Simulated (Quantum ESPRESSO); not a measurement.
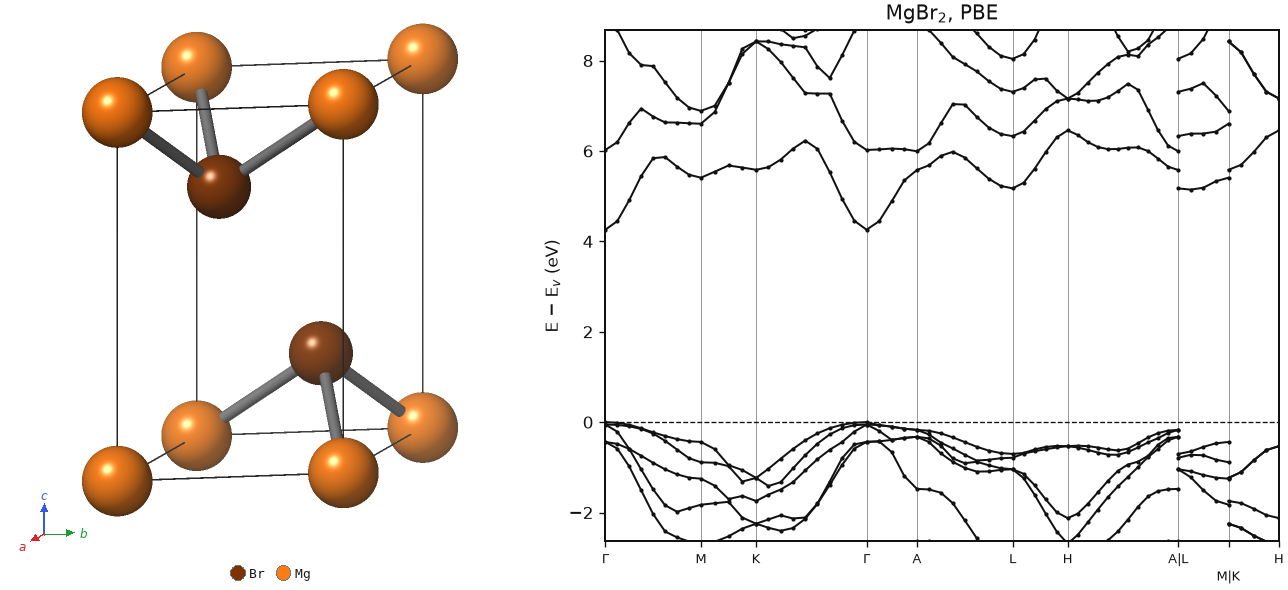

Band structure, beside the structure. Energies are counted from the top of the valence band.

System: CdI2-type MgBr2, space group P-3m1, 3 atoms in the cell.

```cif
data_structure
_symmetry_space_group_name_H-M 'P-3m1'
_symmetry_Int_Tables_number 164
_cell_length_a 3.8100
_cell_length_b 3.8100
_cell_length_c 6.2600
_cell_angle_alpha 90.000
_cell_angle_beta 90.000
_cell_angle_gamma 120.000
_cell_volume 78.70
loop_
_atom_site_label
_atom_site_type_symbol
_atom_site_symmetry_multiplicity
_atom_site_Wyckoff_symbol
_atom_site_fract_x
_atom_site_fract_y
_atom_site_fract_z
_atom_site_occupancy
Br1 Br 2 d 0.66667 0.33333 0.75000 1
Mg1 Mg 1 a 0.00000 0.00000 0.00000 1
```

Computed with Quantum ESPRESSO: PBE, SSSP 1.3 efficiency PBE, no spin polarisation, no spin-orbit coupling, 8×8×5 k mesh, 748 eV cutoff, Fermi-Dirac smearing of 0.05 eV.

### What does the band structure say about the gap?

An insulator. The gap along this path is 4.26 eV and direct: both edges lie at Γ.

### How many bands meet at the valence-band top?

The top valence level at Γ is a single band, not degenerate (spin aside). The next level lies only 0.05 eV lower.

### What are the direct gaps at L, M and Γ?

The direct gaps are 5.88 eV at L, 5.85 eV at M and 4.26 eV at Γ.

The cell's inner coordinates are idealised or old. Spin-orbit coupling is left out, which matters for Br. LDA, GGA and most meta-GGA functionals understate gaps.

The PBE band structure behind this (3 atoms in its input) took 90 s of wall time on 2 MPI ranks of AMD EPYC 7R43 (Zen 3). The host was shared, so the time is rough. Quantum ESPRESSO was version 7.5.
